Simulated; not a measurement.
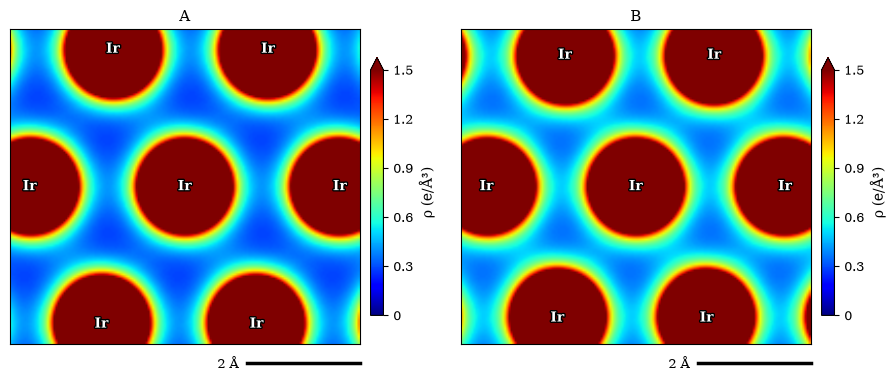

Ir. The valence pseudo-density of two cells that differ in size and shape, on the (100) plane of each (indices in the axes of the calculation cell), at one length scale and on one colour scale; one has 13.4 and the other 15.2 Å³ an atom.

Space group I4/mmm; computed without spin polarisation.

Computed with DFT r2SCAN, scalar-relativistic, plane waves, PAW.

In a PAW calculation such maps are meaningful between the atoms, not at the nuclei.

The larger cell:

```
Ir
1.0
     0.00000    2.01568    1.87171
     2.01568    0.00000    1.87171
     2.01568    2.01568    0.00000
Ir
1
Direct
  0.00000 0.00000 0.00000
```

The smaller cell: a = 2.648 Å, b = 2.648 Å, c = 2.715 Å, α = 59.16°, β = 59.16°, γ = 61.68°.

### Which is the denser cell? Describe the effect of the change.

Panel B is the smaller cell, by 12 % in volume. From the larger cell to the smaller, the shortest Ir–Ir contact goes from 2.75 to 2.65 Å, and the density at its midpoint from 0.42 to 0.5 e/Å³; the pressure goes from −21 to 25 GPa.

Time and hardware: of two timed runs behind this (r2SCAN single point), the shorter took 51 s of wall time and the longer 54 s, on one thread of Intel Xeon at 2.5 GHz (Skylake/Cascade Lake). The hosts were shared with other jobs. The program was a development build.
